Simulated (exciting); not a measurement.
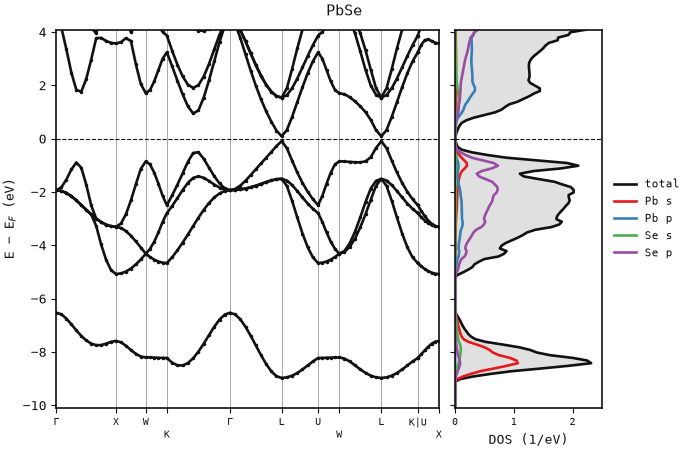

Describe the figure.

Band structure and density of states of rocksalt PbSe, space group Fm-3m, 2 atoms in the primitive cell (cubic a = 6.121 Å). Level of theory: LDA, all-electron LAPW+lo, shipped species files, valence relativity iora*, no spin polarisation, no spin-orbit coupling, 8×8×8 k mesh, Fermi-Dirac smearing of 0.05 eV; code exciting sodium. Energies are counted from the Fermi level. The partial curves are projected inside the muffin-tin spheres; the rest of the total lies in parts that aren't drawn and between the spheres.

The material is gapped. The gap along this path is 0.18 eV and direct: both edges lie at L. The top valence level at L is a single band, not degenerate (spin aside). The direct gaps are 2.56 eV at W, 6.88 eV at X and 0.18 eV at L. By projected weight, the top eV of the valence band is Se p (68 %) and Pb s (22 %).

Spin-orbit coupling is left out, which matters for Pb and Se and can close so small a gap.

The LDA band structure behind this (2 atoms in its input) needed 3.8 min of wall time on one thread of Arm Neoverse V2. Command: `OMP_NUM_THREADS=1 exciting_smp`. The host was shared, so the time is rough.
